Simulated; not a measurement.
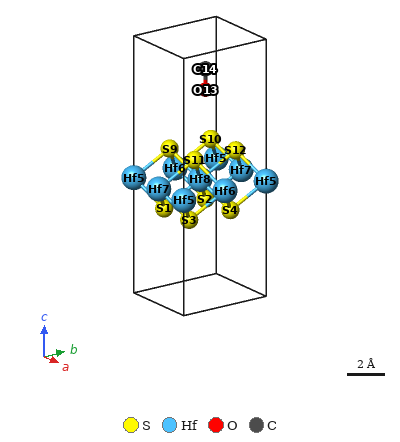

The structure as given in the input (ball-and-stick view of the cell of the calculation, with the vacuum cut short, seen slightly off an axis; atoms are numbered from 1 in the order of the input). An atom can appear more than once, as a periodic image. Near neighbours in the periodic cell (some may lie outside the picture): S has 3 Hf at 2.55 Å; Hf has 6 S at 2.55 Å; O has 1 C at 1.15 Å; C has 1 O at 1.15 Å.

## Single-point calculation of Hf₄CS₈O

The run: single-point calculation of Hf₄CS₈O (slab, 14 atoms in the cell). Method and program: DFT, PBE, dispersion d3bj, plane waves, PAW, PAW set soft_1.

The structure derives from a Materials Project entry.

The input:
```yaml
crystal:
  lattice:
    - [7.2367046085, 0.0, 0.0]
    - [-3.6183523043, 6.2671700307, 0.0]
    - [0.0, 0.0, 21.7607800614]
  atoms:
    - { symbol: S, position: [0.3333333333, 0.1666666667, 0.1838169399] }
    - { symbol: S, position: [0.3333333333, 0.6666666667, 0.1838169399] }
    - { symbol: S, position: [0.8333333333, 0.1666666667, 0.1838169399] }
    - { symbol: S, position: [0.8333333333, 0.6666666667, 0.1838169399] }
    - { symbol: Hf, position: [0.0, 0.0, 0.2506982753] }
    - { symbol: Hf, position: [0.0, 0.5, 0.2506982753] }
    - { symbol: Hf, position: [0.5, 0.0, 0.2506982753] }
    - { symbol: Hf, position: [0.5, 0.5, 0.2506982753] }
    - { symbol: S, position: [0.1666666667, 0.3333333333, 0.3175796107] }
    - { symbol: S, position: [0.1666666667, 0.8333333333, 0.3175796107] }
    - { symbol: S, position: [0.6666666667, 0.3333333333, 0.3175796107] }
    - { symbol: S, position: [0.6666666667, 0.8333333333, 0.3175796107] }
    - { symbol: O, position: [0.3333333333, 0.6666666667, 0.4600377391] }
    - { symbol: C, position: [0.3333333333, 0.6666666667, 0.5128851094] }
basis:
  ecutwfc: 420
kpoints:
  mp_grid: { grid: [6, 6, 1] }
hamiltonian:
  xc: pbe
  pseudopotentials: { kind: paw, paw: { folder: soft_1 } }
  dispersion: d3bj
scf:
  occupations: { method: fermi_dirac, width: 0.3 }
  n_extra_bands: 0
  max_iter: 80
output:
  forces: true
  eigenvalues: true
efield:
  axis: 3
  dipole_correction: true
  ramp_width: 0.04
```

Run on 1 thread of Arm Neoverse V1, 24 GiB of memory available, shared host.

Launched with:
```bash
dft run input.yaml --threads 1 --pin off --max-ram 3072MiB --backend cpu --events-out ev --progress --plain --runs-dir out
```

What the program printed:
```
Error: inconsistent input (scf.n_extra_bands, scf.occupations.method): n_bands = 81 leaves no empty band above the 81 bands per channel that the deck's 162 electrons occupy, and the occupations search for the Fermi level (a smearing at a finite width, or tetrahedra): a level found among occupied bands alone can fill a metal as an insulator; raise scf.n_extra_bands until at least 82 bands are solved (omitted, it auto-derives to 118) (see scf.n_extra_bands in the input reference)
```

Outcome:

| quantity | value |
| --- | --- |
| outcome | refused by the program |

The input was spoiled on purpose: too few bands (`scf.n_extra_bands` and `scf.occupations`). Smearing needs empty bands above the Fermi level. The program refused the input: “inconsistent input (scf.n_extra_bands, scf.occupations.method): n_bands = 81 leaves no empty band above the 81 bands per channel that the deck's 162 electrons occupy, and the occupations search for the Fermi level (a smearing at a finite width, or tetrahedra): a level found among occupied bands alone can fill a metal as an insulator …”

Timing: the run behind this (14 atoms in its input) lasted 0.08 s of wall time on one thread of Arm Neoverse V1. The machine was shared, so the time is rough. The program was a development build.
